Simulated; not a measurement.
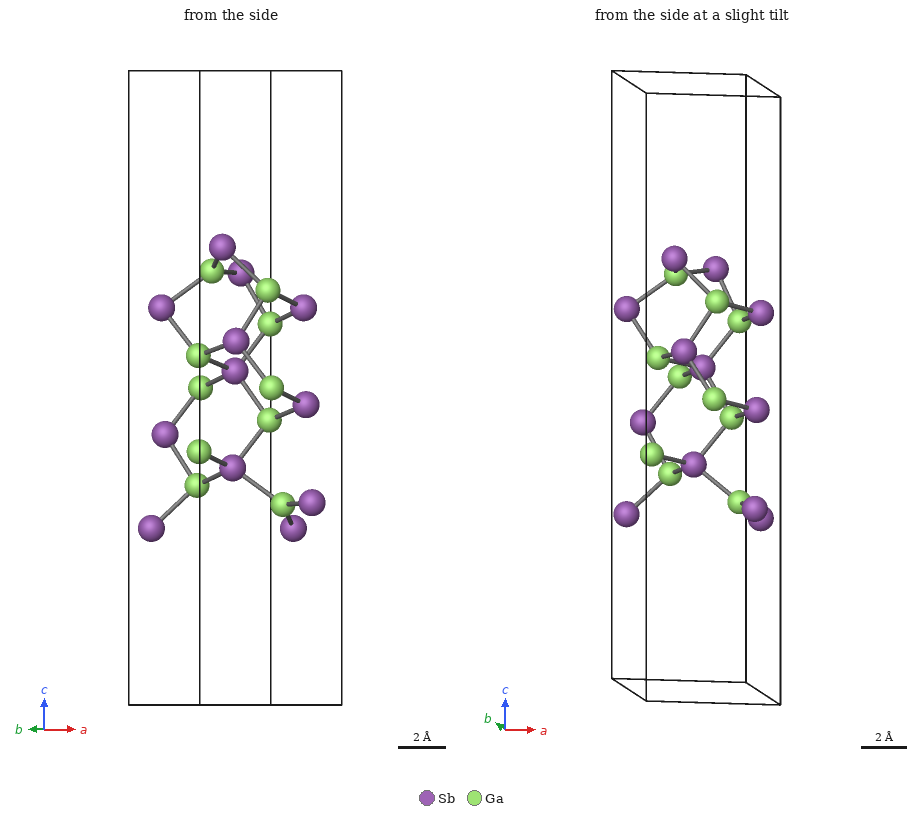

A ball-and-stick picture of a periodic slab, seen from the side and from the side at a slight tilt. The surface normal points up in side views; the box is the simulation cell.

The cell holds 9 Ga, 10 Sb. The slab was cut from bulk GaSb (F-43m).

Name the terminations.

The top face ends in Sb, the bottom face in Sb. The two faces are alike.

Estimate the thickness.

About 12 Å from the lowest to the highest atom, with about 15 Å of vacuum to the next image.

Which lattice plane is parallel to the surface?

(2 1 0).

The model was built from a structure based on an entry of the Crystallography Open Database, from which, or from its relaxed cell, a slab was cut. The atoms were relaxed in a fixed cell with DFT PBEsol, scalar-relativistic, plane waves, PAW.

The PBEsol relaxation behind this (19 atoms in its input) took 19 min of wall time on 4 threads of Arm Neoverse V2, with a peak memory of 4.6 GiB. The host was shared, so the time is rough. The program was a development build.
